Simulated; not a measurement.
System: SiO₂, space group P6_322 (No. 182).

The given structure:
```cif
data_structure
_symmetry_space_group_name_H-M 'P 1'
_symmetry_Int_Tables_number 1
_cell_length_a 5.0993
_cell_length_b 5.0993
_cell_length_c 8.6286
_cell_angle_alpha 90.000
_cell_angle_beta 90.000
_cell_angle_gamma 120.000
_cell_volume 194.31
loop_
_atom_site_label
_atom_site_type_symbol
_atom_site_fract_x
_atom_site_fract_y
_atom_site_fract_z
_atom_site_occupancy
Si1 Si 0.66667 0.33333 0.93720 1
Si2 Si 0.66667 0.33333 0.56280 1
Si3 Si 0.33333 0.66667 0.06280 1
Si4 Si 0.33333 0.66667 0.43720 1
O1 O 0.00000 0.41738 0.00000 1
O2 O 0.41738 0.41738 0.50000 1
O3 O 0.58262 0.00000 0.50000 1
O4 O 0.58262 0.58262 0.00000 1
O5 O 0.00000 0.58262 0.50000 1
O6 O 0.66667 0.33333 0.75000 1
O7 O 0.33333 0.66667 0.25000 1
O8 O 0.41738 0.00000 0.00000 1
```

How it was computed, with an electronic-structure code: third-order Birch-Murnaghan fit to density functional energies at scaled volumes of the given relaxed cell, shape and atoms relaxed at each volume (as far as symmetry leaves them free); energies count from the fitted minimum; plane waves with PAW datasets, Γ-centred k mesh. Level: PBE, no spin polarisation.

- wave cutoff: 420 eV
- k mesh: 6×6×4
- occupations: Gaussian
- smearing width: 0.02 eV

What does the calculation give for the energy above the minimum against volume? The volume takes the values 14.249, 14.735, 15.221, 15.707, 16.192, 16.678, 17.164, 17.812 Å³/atom.

A third-order Birch–Murnaghan fit gives V0 = 16.19 Å³/atom, B0 = 35.9 GPa and B′ = 3.1. The energy above the minimum is 30.9 meV/atom at volume 14.249 Å³/atom and 16.2 meV/atom at 17.812 Å³/atom; the lowest computed point is at volume 16.192 Å³/atom (0.2 meV/atom), in a single well.

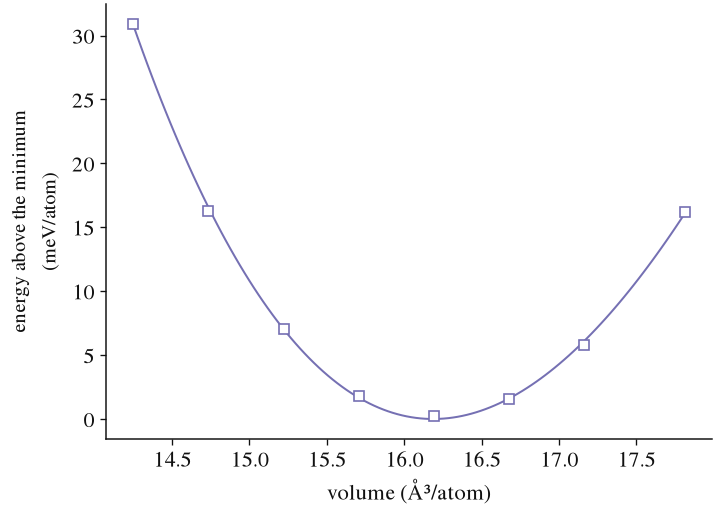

Wall times with 12 atoms in the input, where recorded: PBE fixed-volume relaxation (7 runs), 43 to 70 s each; PBE cell relaxation, 62 s. They ran on 2 threads of Intel Xeon Platinum 8259CL (Skylake/Cascade Lake). Launch command: `dft run input.yaml --threads 2 --pin off --max-ram 5120MiB --backend cpu --events-out ev --progress --plain --runs-dir out`. Each time covers all that its run computed. The hosts were shared, and the program was a development build.
